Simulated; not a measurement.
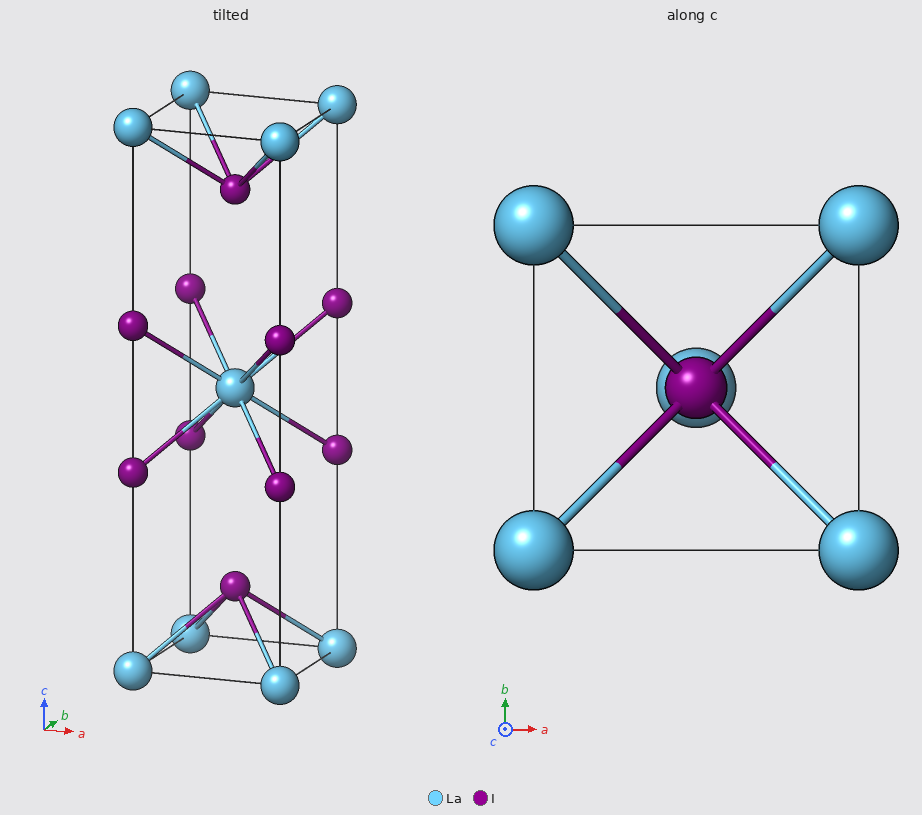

The structure above is drawn in ball-and-stick style and viewed slightly off an axis and along the c axis. One conventional unit cell is framed, with atoms on its boundary repeated. Cell: a = 3.96 Å, b = 3.96 Å, c = 14.09 Å, α = 90.00°, β = 90.00°, γ = 90.00°.

Note that this is a structure as deposited in the Crystallography Open Database, scaled to 102.6 % of the listed volume, and that it hasn't been relaxed. It was run through an electronic-structure code as a DFT input.

Notes on the structure:

Answer. Formula: LaI₂. It belongs to space group I4/mmm (No. 139) and has a body-centred tetragonal lattice. Counting shared atoms by their share gives 2 La, 4 I, or 6 atoms. La bonds to eight I in a cubic arrangement at about 3.4 Å. Each I atom has four La at about 3.4 Å around it. The contacts within bonding distance build LaI2 layers parallel to (001).

Level of theory and settings: DFT, PAW plane waves, r2SCAN, spin-orbit, a plane-wave cutoff of 500 eV, k-points about 0.21 Å⁻¹ apart, Gaussian smearing of 0.22 eV, no moments seeded, so the run stays non-magnetic, spinor wavefunctions.

What is the band gap, if any?

Answer. No gap: in this calculation bands cross the Fermi level.

How are the electrons shared out in a Bader analysis?

Answer. La +1.42 e; I -0.71 e.

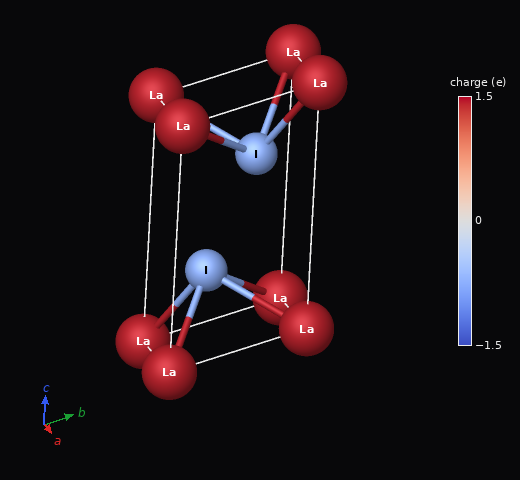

The atoms coloured by those charges. The run's cell of 3 atoms is drawn, so axes and origin can differ from the first picture.

Can this geometry be taken as optimised?

Answer. No. The largest force is 0.07 eV/Å, on I. The pressure is 0.3 GPa, so the cell would expand.

Time and hardware: the run behind this (3 atoms in its input) took 3.4 min (wall time) on 2 threads (processor not recorded). The program was a development build.
